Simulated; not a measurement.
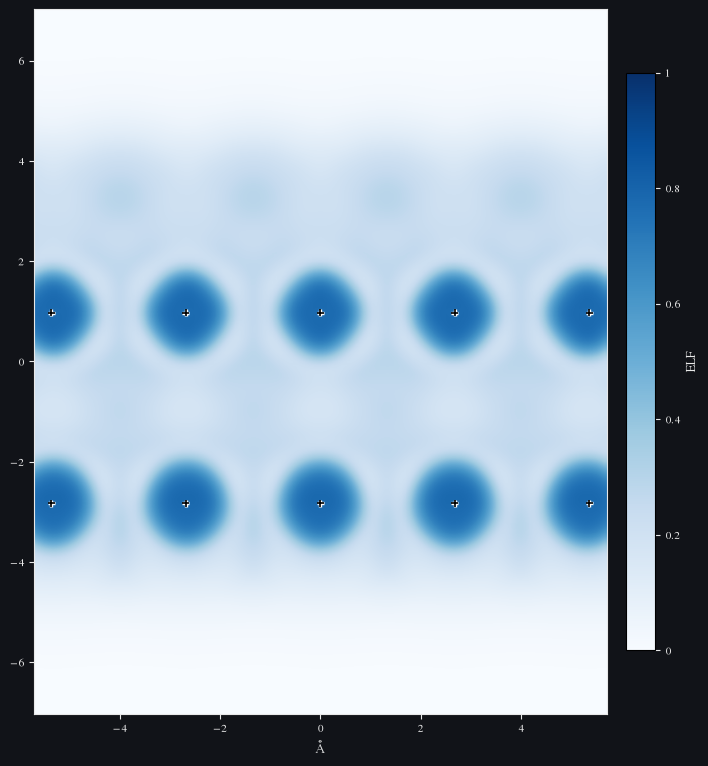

The electron localisation function on a plane through atoms (crosses mark nuclei in the plane).

The calculation used DFT PBE+D3(BJ), scalar-relativistic, plane waves, PAW.

Candidates:
A. Rh$_{16}$O (slab), a = 5.36 Å, b = 5.36 Å, c = 24.69 Å, α = 90.00°, β = 90.00°, γ = 90.00°. Relaxed with some atoms or directions held in place (force components of up to 0.4 eV/Å remain); computed without spin polarisation.
B. Ru (slab), a = 4.67 Å, b = 4.67 Å, c = 21.27 Å, α = 90.00°, β = 90.00°, γ = 120.00°. Computed without spin polarisation.
C. Rh (slab), a = 5.36 Å, b = 5.36 Å, c = 22.69 Å, α = 90.00°, β = 90.00°, γ = 90.00°. Relaxed with some atoms or directions held in place (force components of up to 0.3 eV/Å remain); computed without spin polarisation.

### Which system is this?

Candidate C: Rh on the (100) plane of the calculation cell, a cut from vacuum to vacuum, which holds Rh.

Cost: 3 timed runs behind this (PBE+D3(BJ) relaxation; inputs of 9 to 17 atoms) took 62 s to 2.5 min of wall time each, on 2 to 4 threads of Intel Xeon 6975P-C (Granite Rapids) or Intel Xeon at 2.5 GHz (Skylake/Cascade Lake). The hosts were shared, so the times are rough. The program was a development build.
